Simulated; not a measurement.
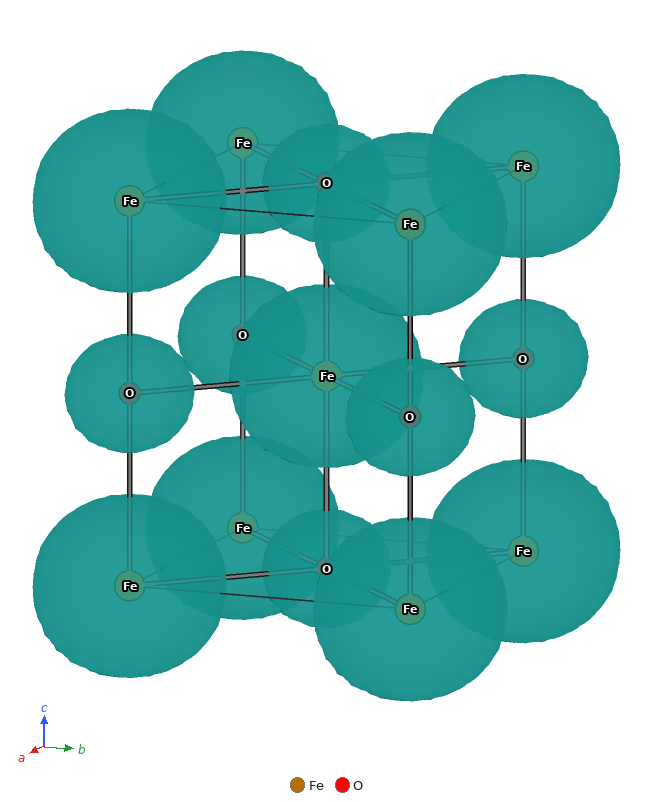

*FeO. Isosurface of the spin density (up minus down) at +0.1 e/Å³ (teal), seen slightly off an axis. Sticks mark near contacts.*

Space group I4/mmm; a cell that goes back to a database of computed crystals (as listed there, or changed since), not necessarily the ambient phase; spin-polarised.

Theory: Kohn-Sham DFT of a periodic cell, PBE, built-in PAW.

In a PAW calculation such maps are meaningful between the atoms, not at the nuclei.

Question: Where is the spin, and how is it ordered?

Answer: The largest spin moments sit on Fe: +3.6 μB (×2) in one cell of 4 atoms, with smaller moments on other sites: O (up to +0.46 μB): parallel main moments (a ferromagnetic arrangement) in this solution. The cell of the calculation (2 atoms) carries 4.5 μB of net spin moment.

Time and hardware: the PBE single point behind this (2 atoms in its input) took 4.2 s of wall time on 2 threads of Arm Neoverse V1, with a peak memory of 0.33 GiB. The host was shared, so the time is rough. The program was a development build.
